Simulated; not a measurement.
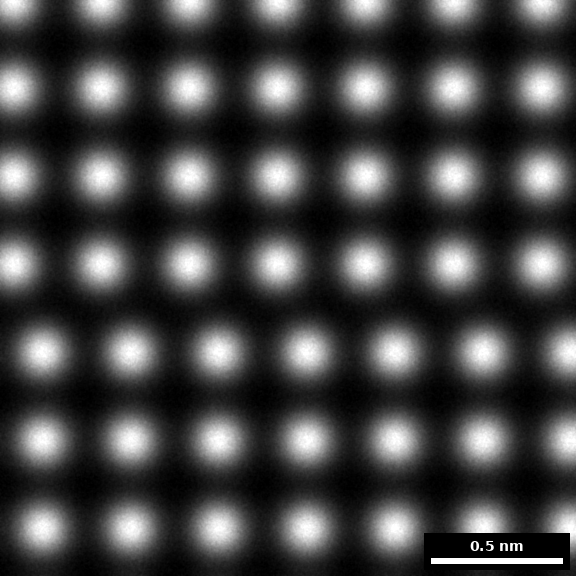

Integrated-DPC-like image of Ba (Im-3m, No. 229) along [001]. Simulated as the projected potential of neutral atoms (B = 0.5 Å²) blurred by a 1.30 Å probe, the thin-sample limit of integrated differential phase contrast. Shot noise was added.

One planar defect was built into the perfect crystal by geometry alone, without relaxation. Host structure: the end point of a relaxation with DFT, LDA (PW92), plane waves (420 eV) with PAW, scalar-relativistic.

Find the planar defect and say what kind it is.

A planar fault (a stacking fault) runs horizontally about 12 Å below the top edge. The part above it is shifted along the boundary by 2/3 of the 3.36 Å repeat of the rows (2.2 Å to the right, the same as 1.1 Å to the left); both parts keep the same orientation.

Run time: a run of the calculation behind this needed 3 s (wall time) on 4 threads (processor not recorded). The program was a development build.
